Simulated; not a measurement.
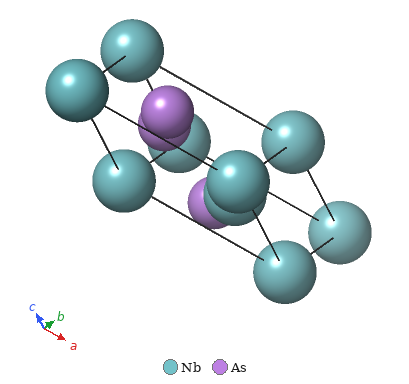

Structure drawing (spheres-only), viewed slightly off an axis. The edges of the simulation cell are marked.

The calculation's input:
```yaml
crystal:
  lattice:
    - [-1.7367410258, 1.7367410258, 5.8745821622]
    - [1.7367410258, -1.7367410258, 5.8745821622]
    - [1.7367410258, 1.7367410258, -5.8745821622]
  atoms:
    - { symbol: Nb, position: [-0.0011035289, -0.0011035289, 0.0] }
    - { symbol: Nb, position: [0.7488964711, 0.2488964711, 0.5] }
    - { symbol: As, position: [0.4171035289, 0.4171035289, 0.0] }
    - { symbol: As, position: [0.1671035289, 0.6671035289, 0.5] }
basis:
  ecutwfc: 420
kpoints:
  mp_grid: { grid: [18, 18, 18] }
  band_path:
    path:
      - [[0.0, 0.0, 0.0], [0.0, 0.0, 0.5], [0.25, 0.25, 0.25], [0.0, 0.5, 0.0], [0.0, 0.0, 0.0], [0.5, 0.5, -0.5], [0.27185024, 0.72814976, -0.27185024]]
      - [[-0.27185024, 0.27185024, 0.27185024], [0.0, 0.0, 0.0]]
      - [[0.0, 0.0, 0.5], [-0.04370048, 0.04370048, 0.5]]
      - [[0.5, 0.5, -0.04370048], [0.5, 0.5, -0.5]]
    npoints: 14
hamiltonian:
  xc: pbe
scf:
  occupations: { method: gaussian, width: 0.1 }
  n_extra_bands: 10
output:
  forces: true
  stress: true
  eigenvalues: true
  populations: true
  dos: { projected: true, de: 0.02, nscf_kmesh: { grid: [27, 27, 27] } }
  bader: true
  write_density: true
  write_potential: true
  elf: true
  volumetric_format: npy
```
Run as:
```sh
dft run input.yaml --threads 1 --pin off --max-ram 2560MiB --backend cpu --events-out ev --progress --plain --runs-dir out
```

Theory: DFT PBE, scalar-relativistic, plane waves, PAW. Numerical settings: plane waves up to 420 eV, an 18×18×18 sampling of the Brillouin zone, Gaussian smearing of 0.1 eV, no spin polarisation.

Q: List the Bader charges.

A: Nb +1.02 e; As -1.02 e.

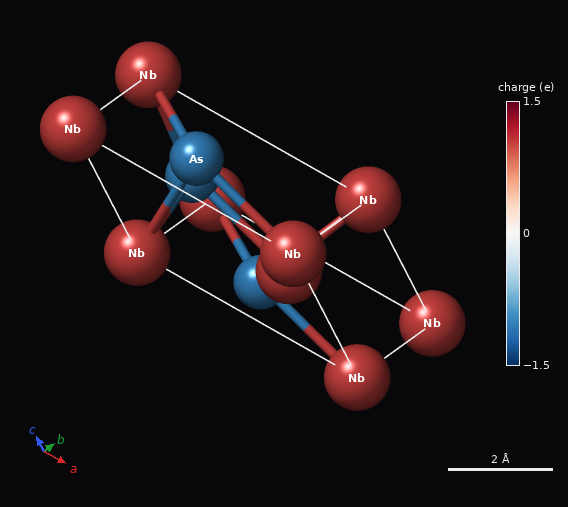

The atoms coloured by those charges.

The structure comes from a structure as deposited in the Crystallography Open Database. Earlier steps of the study may have refined or changed the cell and positions. A calculation with the program used it as input.

Cost: a run of the PBE single point behind this (4 atoms in its input) took 9.6 min on one thread of Arm Neoverse V1. The host was shared with other jobs. The program was a development build.
